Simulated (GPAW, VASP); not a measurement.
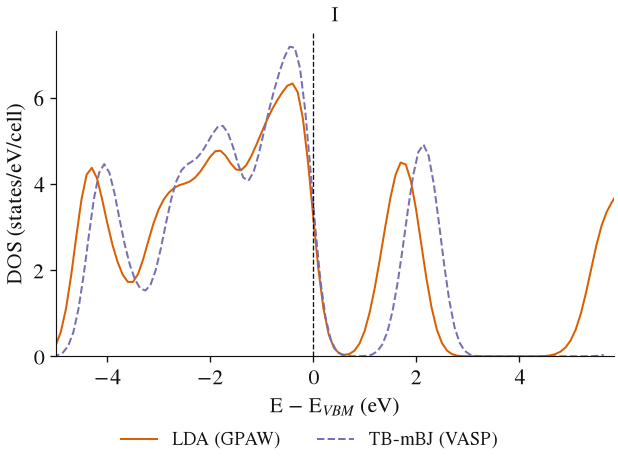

Total densities of states of I, space group Cmce (No. 64), 4 atoms in the primitive cell (a = 4.35 Å, b = 4.35 Å, c = 9.79 Å, α = 90.00°, β = 90.00°, γ = 66.76°), by two methods on the same cell. The DOS curves are built from the levels of the k mesh with Gaussians 0.55 eV wide, which also blur the band edges; ripples of that width can come from the mesh. Each is counted from its own valence-band top.

### How do the methods compare?

LDA (GPAW) gives a gap of 1.18 eV and TB-mBJ (VASP) gives a gap of 1.63 eV.

Settings. LDA (GPAW): the program's PAW data sets (release 1.2.1) made for this functional, no spin polarisation, no spin-orbit coupling, 6×6×3 k mesh, 600 eV cutoff, Fermi-Dirac smearing of 0.05 eV (GPAW). TB-mBJ (VASP): VASP PAW PBE potentials, release 64 (I), no spin polarisation, no spin-orbit coupling, 8×8×4 k mesh, 520 eV cutoff, Gaussian smearing of 0.02 eV (VASP 6.6.1).

Gaps are the smallest over all k points computed. The two runs differ in program as well. Spin-orbit coupling is left out, which matters for I. LDA, GGA and most meta-GGA functionals understate gaps. TB-mBJ (VASP): the PAW data sets were made with another functional. TB-mBJ (VASP): this is a model potential built to give gaps, with no total energy.

Wall times: LDA band structure in GPAW, 86 s on one thread of AMD EPYC 9R45 (Zen 5). The times give a sense of scale, and aren't a controlled comparison. The hosts were shared with other jobs.
